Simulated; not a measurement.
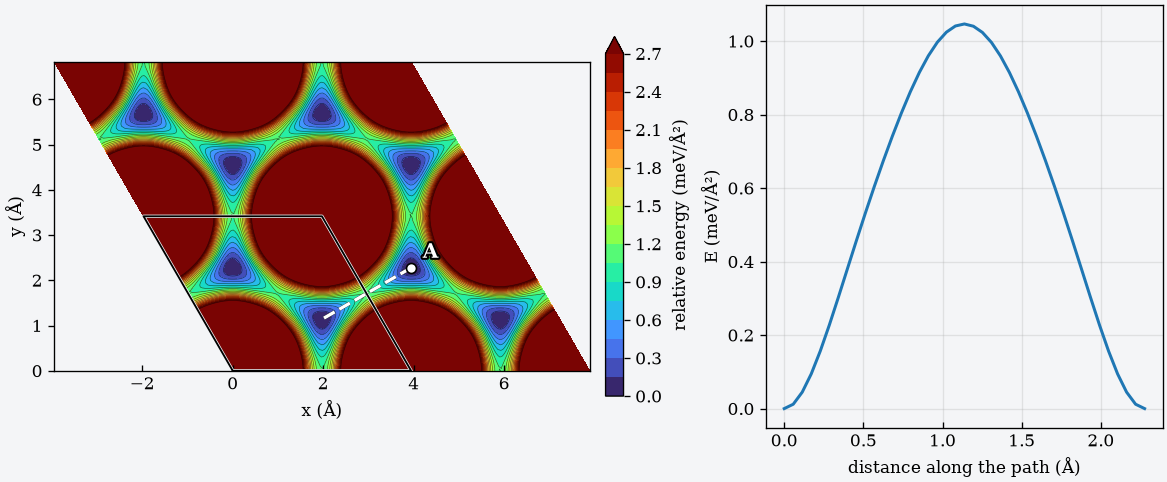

A bilayer of two TePt sheets, the upper one turned by 180 degrees about the normal (8 atoms in the cell). 
- The upper layer of a bilayer is slid over the lower one; relaxed at each slide: the heights of all atoms; the origin of the map has Te5 above Te4.
- Places are given modulo a cell vector. The map is drawn in real space over the plane of the slide.
- Grid: 6 × 6 points; 7 points were computed and 29 follow by symmetry.
- Energies: meV/Å², counted from the lowest grid point.
- Level of theory: DFT PBE+D3(BJ), scalar-relativistic, plane waves, PAW. Settings: cutoff 420 eV, k-mesh 9×9×1, gaussian smearing 0.1 eV, no spin polarisation.

Drawn: filled contours, a line along the lowest path, the outline of one cell of the 2 × 2 shown, one colour for all values above the top of the scale, the energy along the path at the right, the start A. Between grid points the surface is interpolated.

### Describe the path and its barrier.

The easiest path leads from the well at (2/6, 4/6) of the cell vectors to a well of about the same depth at (4/6, 2/6) of the cell vectors. Its highest point lies about 1 meV/Å² above the bottom of the first well on the interpolated surface, at (0/6, 3/6) of the cell vectors. This is the barrier on the constrained surface; relaxing the other coordinates would change it.

PAW datasets: the set soft_1.

The run behind this (8 atoms in its input) took 73 min (wall time) on one thread of Arm Neoverse V1. The command was `dft run input.yaml --threads 1 --pin off --max-ram 3072MiB --backend cpu --events-out ev --progress --plain --runs-dir out`. The host was shared, and the program was a development build.
